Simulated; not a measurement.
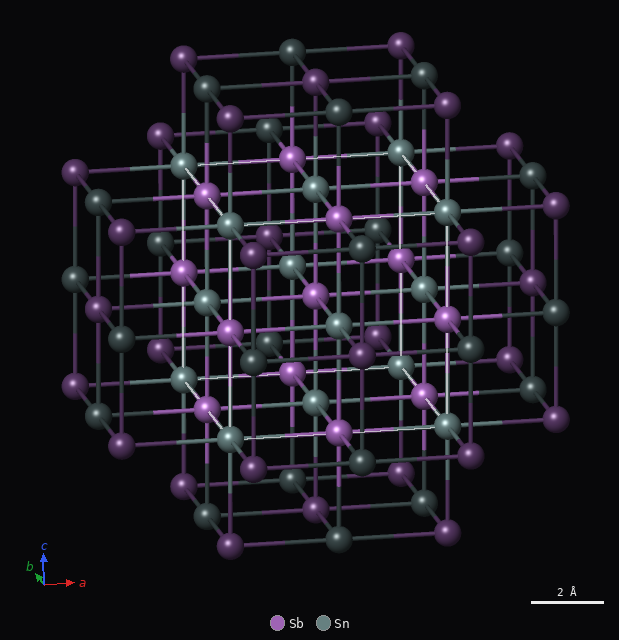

View slightly off an axis, drawn as a ball-and-stick model. The wireframe shows the drawn cell (a repeat of the simulation cell). Atoms of adjacent cells appear where they bond to atoms in the box, in fainter colours.

SnSb, a = 6.188 Å, b = 6.188 Å, c = 6.188 Å, α = 89.89°, β = 89.89°, γ = 89.89°. Strictly the space group is R-3m (No. 166, within 0.01 Å). It is a distorted form of a face-centred cubic structure, space group Fm-3m (No. 225) within 0.25 Å: rock salt (NaCl type). The model was built from a structure as deposited in the Crystallography Open Database. Earlier steps of the study may have refined or changed the cell and positions. It went into a calculation with the program.

This one geometry was computed with an electronic-structure code (DFT, plane waves, PAW) at four levels of theory: PBE, LDA, PBE with spin-orbit coupling and r2SCAN.

**Which level gives the highest pressure at this volume, and what does that say about its equilibrium volume?**

Highest: PBE (0.0 GPa) and PBE with spin-orbit coupling (0.1 GPa), which points to the largest equilibrium volume. Lowest, with the smallest volume: LDA (-3.9 GPa). Levels within 0.5 GPa of each other can't be told apart.

**How does the band gap change with the level of theory?**

All levels give a metal.

**Collect the results in a table.**

| level | cutoff (eV) | k-mesh of the run's cell | gap (eV) | pressure (GPa) |
| --- | --- | --- | --- | --- |
| PBE | 420 | 12×12×12 | metal | 0.0 |
| LDA | 420 | 12×12×12 | metal | -3.9 |
| PBE with spin-orbit coupling | 420 | 12×12×12 | metal | 0.1 |
| r2SCAN | 500 | 12×12×12 | metal | -1.4 |

Gaps are taken on the k-mesh, the band path or extra points of each run.

Wall time of the runs with 2 atoms in the input: LDA single point, 27 s; PBE single point, 45 s; r2SCAN single point, 47 s; PBE single point with spin-orbit coupling, 60 s. They ran on one thread of Arm Neoverse V1 (where recorded). Launch command: `dft run input.yaml --threads 1 --pin off --max-ram 2560MiB --backend cpu --events-out ev --progress --plain --runs-dir out`. This isn't a like-for-like benchmark. Some hosts were shared with other jobs. The program was a development build.
